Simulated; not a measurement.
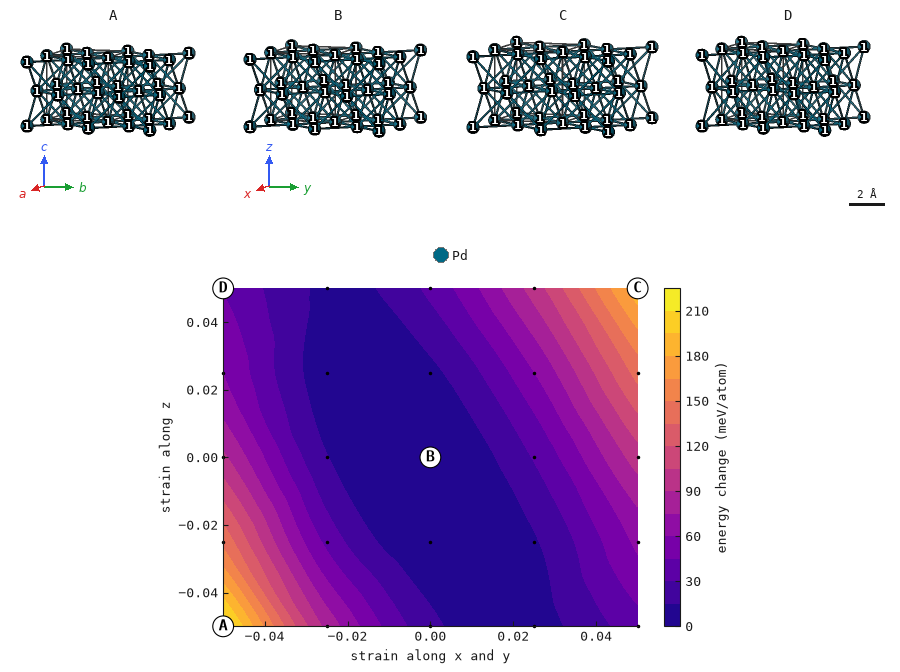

Energy scan for solid Pd (Fm-3m), in which the cell is strained equally along x and y and separately along z, with the atoms kept at their fractional coordinates. x, y and z are the Cartesian axes of the input. The map is interpolated between the computed points (dots). The lettered frames are marked on it. The picture is a ball-and-stick view of the conventional cell (4 times the calculation's cell), repeated 2 × 2 × 1 with one cell outlined, seen slightly off an axis. Lengths and directions refer to the drawn axes.

Method: DFT PBEsol, scalar-relativistic, plane waves, PAW. Set-up: plane-wave cutoff 420 eV; k-point mesh 20 × 20 × 20; occupations gaussian; smearing width 0.15 eV; no spin polarisation. Energies (free energies at the smearing named) are counted from the cell as listed in its source, which wasn't relaxed.

Where is the lowest point of the map, and what else does it tell?

In pairs of (strain along x and y; strain along z): the lowest computed point lies at (0.000, 0.000) (0.0 meV/atom), the highest at (−0.050, −0.050) (221.8 meV/atom). The valley is tilted: raising the in-plane strain is made harder by raising the strain along z. Over the ranges scanned the energy rises more along the first axis, the in-plane strain. The pressure runs from −20.8 GPa at (0.050, 0.050) to 42.8 GPa at (−0.050, −0.050). The frames lie at A (−0.050, −0.050): 221.8 meV/atom, B (0.000, 0.000): 0.0 meV/atom, C (0.050, 0.050): 189.8 meV/atom, D (−0.050, 0.050): 43.8 meV/atom.

The computed points:

Rows: strain along x and y; columns: strain along z; values in meV/atom.

```
        −0.050  −0.025  0.000  0.025  0.050
−0.050   221.8   145.9   93.1   60.0   43.8
−0.025    85.7    41.1   15.7    6.8   11.6
 0.000    19.6     2.1    0.0   11.3   33.8
 0.025     7.8    13.4   31.2   59.5   96.8
 0.050    38.4    63.2   97.6  140.3  189.8
```

Run times: 24 of the runs behind this (PBEsol single point) took 2.7 to 10 s of wall time each (median 7.2 s), on one thread of Arm Neoverse V1. Launch command: `dft run input.yaml --threads 1 --pin off --max-ram 2560MiB --backend cpu --events-out ev --progress --plain --runs-dir out`. The hosts were shared, and the program was a development build.
